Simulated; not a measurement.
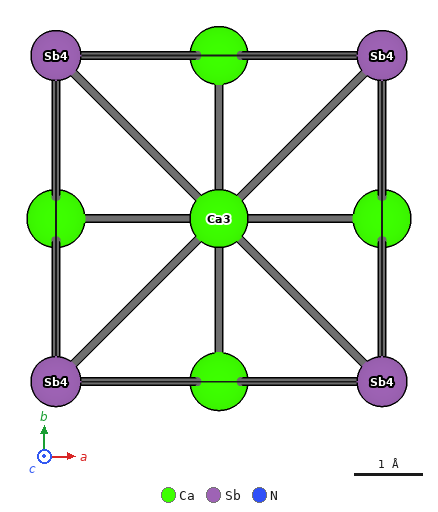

Starting structure of solid Ca₃SbN (set up in Pm-3m). The picture is a ball-and-stick view of the cell of the calculation, seen along the c axis.

Case: the second end member.

All numbers below come from DFT PBEsol, scalar-relativistic, plane waves, PAW.

The input:
```yaml
crystal:
  lattice:
    - [4.8515002326, 0.0, 0.0]
    - [0.0, 4.8515002326, 0.0]
    - [0.0, 0.0, 4.8515002326]
  atoms:
    - { symbol: Ca, position: [0.0, 0.5, 0.5] }
    - { symbol: Ca, position: [0.5, 0.0, 0.5] }
    - { symbol: Ca, position: [0.5, 0.5, 0.0] }
    - { symbol: Sb, position: [0.0, 0.0, 0.0] }
    - { symbol: "N", position: [0.5, 0.5, 0.5] }
basis:
  ecutwfc: 420
kpoints:
  mp_grid: { grid: [8, 8, 8] }
hamiltonian:
  xc: pbesol
scf:
  occupations: { method: gaussian, width: 0.02 }
output:
  forces: true
  stress: true
  eigenvalues: true
  write_density: true
  write_potential: true
  elf: true
  volumetric_format: npy
relax:
  adjacent_minimum: "off"
  f_tol: 0.005
  max_steps: 80
  cell: { stress_tol: 0.05 }
```

Run as
```bash
dft run input.yaml --threads 2 --pin off --max-ram 5120MiB --backend cpu --events-out ev --progress --plain --runs-dir out
```

### Where does the relaxation end?

The energy falls by 3.9 meV per atom in 3 accepted moves (5 points after the start). All forces vanish by symmetry, so only the cell relaxes. The pressure goes from −1.77 to 0.00 GPa. The SCF was repeated twice at an unchanged geometry on a basis and grid sized afresh for the cell, which shifted the energy by 0.3 meV per atom at most. No atom moves by more than 0.005 Å relative to the cell. Cell: a = b = c 4.851 → 4.803 Å (−1.0 %). Volume −3.0 %. Near-neighbour distances that change, for instance: Ca1–Ca2 3.431 → 3.396 Å, Ca1–Sb4 3.431 → 3.396 Å, Ca1–N5 2.426 → 2.401 Å. The space group stays Pm-3m (No. 221). Cost: 26 s on 2 threads of Arm Neoverse V1, with other jobs on the host, peak memory 0.44 GiB.

After the run, drawn alike:

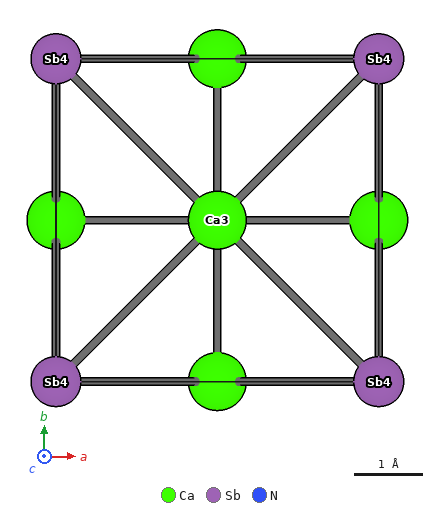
